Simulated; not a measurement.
# A series of single points on MgS

System: MgS (2 atoms in the cell).
Method: DFT PBEsol, scalar-relativistic, plane waves, PAW, no spin polarisation.

The 5 runs differ only in the geometry, by a strain of the cell at fixed fractional positions. Against run 3, the strain is εxx = η and εyy = η. The structure derives from an entry of the Crystallography Open Database.

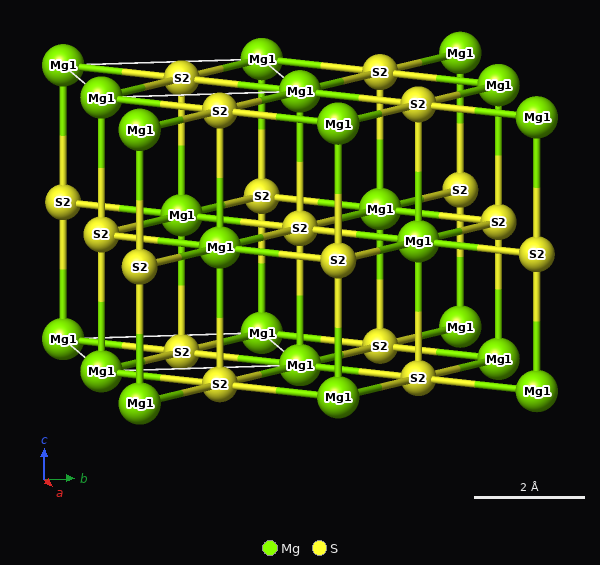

Figure 1. The structure of run 3 (ball-and-stick view of the cell 2 times as large as that of the calculation, set on its symmetry axes, repeated 2 × 2 × 1, seen slightly off an axis; atoms are numbered from 1 in the order of the input).

**Input of run 3**
```yaml
crystal:
  lattice:
    - [0.0, 2.60165, 2.5236005]
    - [2.60165, 0.0, 2.5236005]
    - [2.60165, 2.60165, 0.0]
  atoms:
    - { symbol: Mg, position: [0.0, 0.0, 0.0] }
    - { symbol: S, position: [0.5, 0.5, 0.5] }
basis:
  ecutwfc: 420
kpoints:
  mp_grid: { grid: [8, 8, 8] }
hamiltonian:
  xc: pbesol
scf:
  occupations: { method: gaussian, width: 0.05 }
output:
  forces: true
  stress: true
  eigenvalues: true
```

Command:
```bash
dft run input.yaml --threads 1 --pin off --max-ram 1228MiB --backend cpu --events-out ev --progress --plain --runs-dir out
```

Lattice vectors (Å) and fractional positions of run 3:
```
   0.000000    2.601650    2.523601
   2.601650    0.000000    2.523601
   2.601650    2.601650    0.000000
Mg  0.000000  0.000000  0.000000
S   0.500000  0.500000  0.500000
```

Run 2 differs from it as follows:
```diff
-    - [0.0, 2.60165, 2.5236005]
-    - [2.60165, 0.0, 2.5236005]
-    - [2.60165, 2.60165, 0.0]
+    - [0.0, 2.56262525, 2.5236005]
+    - [2.56262525, 0.0, 2.5236005]
+    - [2.56262525, 2.56262525, 0.0]
```

**Results, with one run withheld**

```csv
run,strain parameter η (%),"free energy per atom, from the lowest run given (meV)",pressure (GPa),gap on the mesh (eV)
1,−3.0000,22.43,7.26,2.88
2,−1.5000,?,?,?
3,0.0000,0.00,1.64,2.62
4,1.5000,3.25,−0.55,2.51
5,3.0000,14.20,−2.40,2.41
```

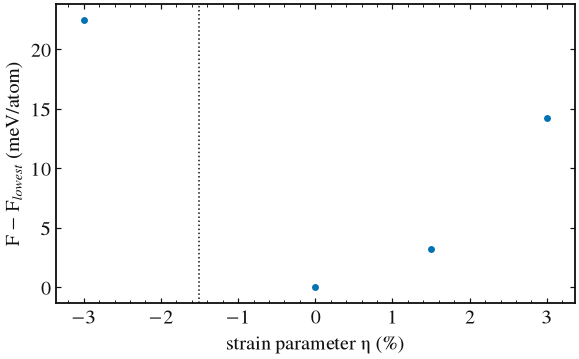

Figure 2. Free energy per atom of the runs given; the dotted line marks run 2.

Estimate the energy of run 2 from the others.

A quadratic polynomial in the coordinate, fitted to the 4 runs given, misses them by at most 0.42 meV per atom. With x = η − 0.3750, it reads F = 0.098906 + 0.16783 x + 2.0056 x² (meV per atom). At run 2 it gives 6.84 meV per atom, and the run itself gives 5.86. The fit has its minimum at η = 0.3332 %. The gap on the mesh goes, without turning, from 2.88 eV in run 1 to 2.41 eV in run 5; run 2 has 2.74 eV. These are gaps of this functional on this mesh, which can miss the band edges; they aren't the measured gap.

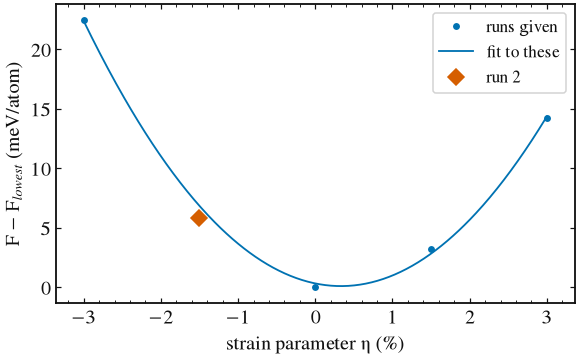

Figure 3. The fit and the withheld run.

**Output, shortened to warnings, some set-up lines, iterations and results (run 2)**
```
Basis set: ecut = 420 eV, 637 PW (Γ), exchange–correlation on 50×50×50 points (8 copies of the dense FFT grid, shifted against one another)
Symmetry: 16 space group operations
k-points: 59 of 512
Initial density: superposition of atomic densities (neutral atoms: chi_scale 0, normalization atom), corrected by the library's trained network
[...]
SCF iter   1: F=—  HF=-2799.897555 eV  |F-HF|=—  |Δ(HF+E_count)|=         —  Δρ=4.10e-3  dr2=7.49e-3  ethr=1.77e-3  ⟨swp⟩=6.1  Hψ=4214  notcnv=0
SCF iter   2: F=—  HF=-2799.894719 eV  |F-HF|=—  |Δ(HF+E_count)|=   2.84e-3  Δρ=1.25e-3  dr2=3.22e-4  ethr=4.68e-5  ⟨swp⟩=2.1  Hψ=1553  notcnv=0
SCF iter   3: F=—  HF=-2799.894725 eV  |F-HF|=—  |Δ(HF+E_count)|=   5.24e-6  Δρ=4.08e-4  dr2=3.10e-5  ethr=2.01e-6  ⟨swp⟩=2.2  Hψ=1055  notcnv=0
SCF iter   4: F=—  HF=-2799.894743 eV  |F-HF|=—  |Δ(HF+E_count)|=   1.86e-5  Δρ=5.14e-5  dr2=4.70e-7  ethr=1.94e-7  ⟨swp⟩=1.0  Hψ=708  notcnv=0
SCF iter   5: F=-2799.894744 eV  HF=-2799.894744 eV  |F-HF|=4.91e-10  |Δ(HF+E_count)|=   3.96e-7  Δρ=4.85e-6  dr2=2.64e-9  ethr=2.93e-9  ⟨swp⟩=2.3  Hψ=894  notcnv=0
SCF iter   6: F=-2799.894744 eV  HF=-2799.894744 eV  |F-HF|=2.54e-10  |Δ(HF+E_count)|=   1.24e-9  Δρ=1.03e-6  dr2=1.59e-10  ethr=1.65e-11  ⟨swp⟩=1.5  Hψ=2186  notcnv=0
SCF 1 converged in 6 iterations: F = -2799.894744 eV  dr2 = 1.59e-10
SCF converged after 6 iterations
Free energy (F): -2799.894744 eV
Harris-Foulkes:  -2799.894744 eV  (|F-HF|=2.54e-10)
Internal energy: -2799.894744 eV  (E = F + TS)
E sigma→0 (E₀):  -2799.894744 eV
Fermi energy:    8.453971 eV
--- Per-component energies (eV) ---
  E_band       = -319.732993
  E_kinetic    = 186.488572
  E_local      = -1635.387383  (includes V_loc(G=0)·N_el)
  E_nonlocal   = 124.333994
  E_hartree    = 582.112519
  E_xc         = -127.054016
  E_vxc        = -127.553206  (∫ρ·V_xc dr)
  E_paw        = -865.517481  (= ΣΔE_a)
  E_vpaw       = -31.839631  (= ΣTr[D̂ρ^β])
  E_aug_tail   = 0.000001  (compensation charges beyond the density's cutoff)
  E_ewald      = -1064.991763
  E_core_change = 0.120812  (= ΣΔE_core)
  E_smearing   = -0.000000  (= −TS)
  E_closure    = -0.000000  (closes the sum)
  Σ components = -2799.894744   (vs F -2799.894744, Δ=0.00e0)
--- Forces (eV/Å), atoms counted from 1 ---
  atom   1  Mg    -0.00000000     0.00000000     0.00000000
  atom   2  S      0.00000000    -0.00000000     0.00000000
  max |Σ_I F_I| component: 2.96e-30 eV/Å
--- Stress (GPa, compression-positive) ---
        3.468733       0.000000       0.000000
        0.000000       3.468733       0.000000
        0.000000       0.000000       5.714018
  P = ⅓ Tr σ = 4.2172 GPa (42.172 kbar)
```

Time and hardware: 5 timed runs behind this (PBEsol single point; inputs of 2 atoms) took 0.52 to 0.9 s of wall time each (median 0.78 s), on one thread (processor not recorded). The program was a development build.
